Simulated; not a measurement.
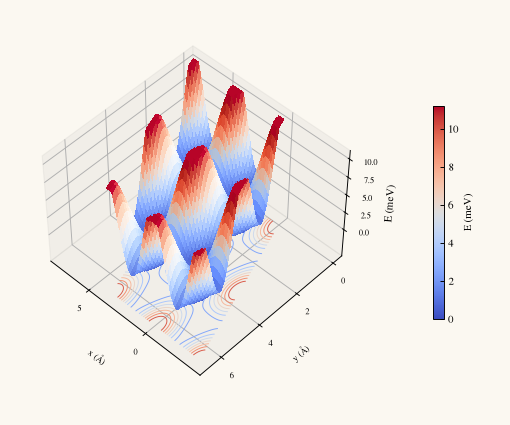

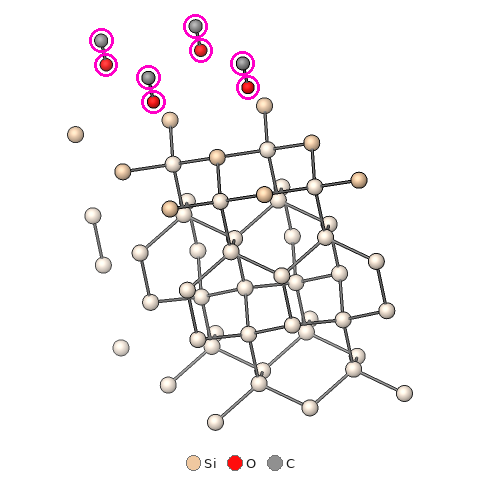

Energy landscape of CO on a Si(001) slab cut from the P6_3/mmc phase, its upper half relaxed before the scan (8 atoms of substrate and one adsorbate in a 1 × 1 cell). 
- CO (O end down) is moved over the surface cell at a fixed height above a rigid substrate; the origin of the map has the adsorbate above Si8; the height is held at 3.70 Å.
- Places are given modulo a cell vector. The map is drawn in real space over the plane of the surface.
- Grid: 6 × 6 points; 10 points were computed and 26 follow by symmetry.
- Energies: meV, counted from the lowest grid point.
- With one adsorbate in each 1 × 1 cell, its nearest image is 3.8 Å away, so neighbouring adsorbates interact. At a fixed height the lowest place need not be the adsorption site.
- These are results of DFT PBE+D3(BJ), scalar-relativistic, plane waves, PAW, not measurements. Settings: cutoff 420 eV, k-mesh 9×9×1, gaussian smearing 0.05 eV, no spin polarisation.

Drawn: a relief with its contours projected below, the highest walls cut off. Between grid points the surface is interpolated. The second picture is the structure at the lowest point; rings mark the moved atoms.

> Summarise what can be read from the map.

The lowest grid point is at a threefold hollow, (2/6, 4/6) of the cell vectors. The highest grid point, the top site over a surface Si atom, (0/6, 0/6) of the cell vectors, lies 12.7 meV above the lowest. On the interpolated surface the easiest way out of the lowest well to a well of about the same depth near a threefold hollow over a second-layer Si atom, (4/6, 2/6) of the cell vectors passes a barrier of about 1.2 meV.

Each point was launched as `dft run input.yaml --threads 1 --pin off --max-ram 3072MiB --backend cpu --events-out ev --progress --plain --runs-dir out`. The whole map (10 points run) took 11 min on 1 thread of Arm Neoverse N1 (shared host).

PAW datasets: the set soft_1.
